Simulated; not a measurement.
Consider Cd.

Space group Fm-3m; the calculation finds a residual pressure of about 2 GPa at this fixed cell. This isn't the usual form at ambient conditions. The cell comes from a database of computed structures, not from a measurement.

```
Cd
1.0
     4.43630    0.00000    0.00000
     0.00000    4.43630    0.00000
     0.00000    0.00000    4.43630
Cd
4
Direct
  0.00000 0.00000 0.00000
  0.50000 0.50000 0.00000
  0.50000 0.00000 0.50000
  0.00000 0.50000 0.50000
```

Computed with DFT PBE, scalar-relativistic, plane waves, PAW.

What will a map of ρ − Σ ρ(atoms) show?

Cd–Cd (3.14 Å): Δρ is +0.015 e/Å³ at the midpoint.
- Over the whole cell, outside the masked cores, the largest gain, 0.02 e/Å³, lies 1.9 Å from a cadmium nucleus, and the largest loss lies at the edge of the masked core of Cd.
- The rearranged charge, half the integral of |Δρ|, is about 0.16 e an atom.

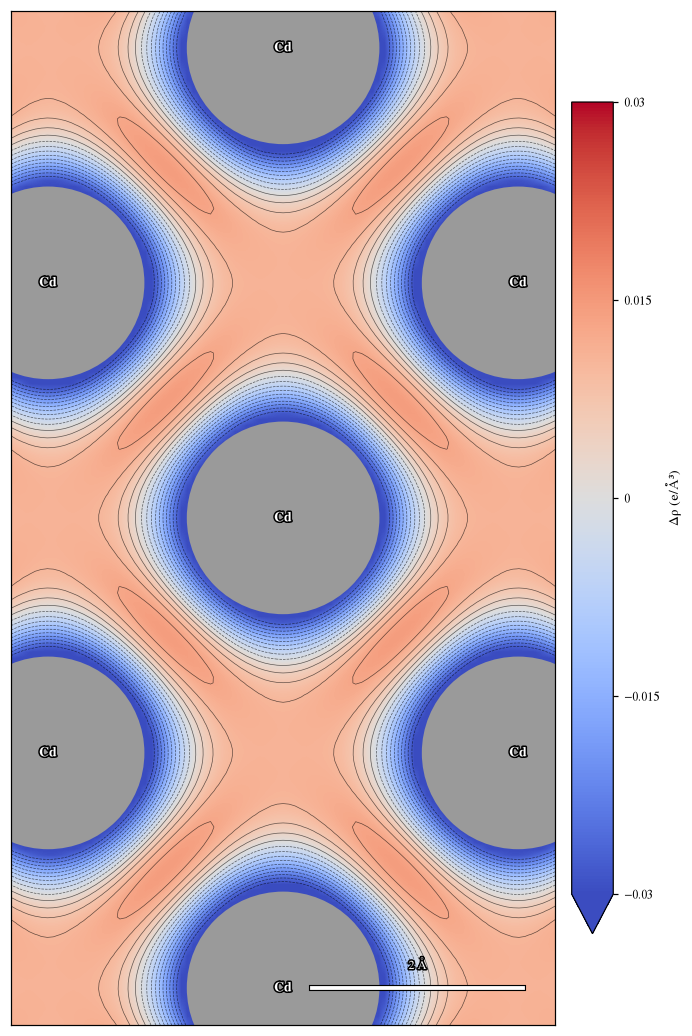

Computed deformation density: a map on the (010) plane of the conventional cell, with grey discs over the atomic cores.

Cores are masked to 0.9 Å (Cd).

The plotted fields are those of the smooth pseudo-waves, so they aren't physical inside the PAW spheres.

The run behind this took 6.5 s of wall time on one thread of Arm Neoverse N1, with a peak memory of 0.3 GiB. Command: `dft run input.yaml --threads 1 --pin off --max-ram 2560MiB --backend cpu --events-out ev --progress --plain --runs-dir out`. The host was shared, so the time is rough. The program was a development build.
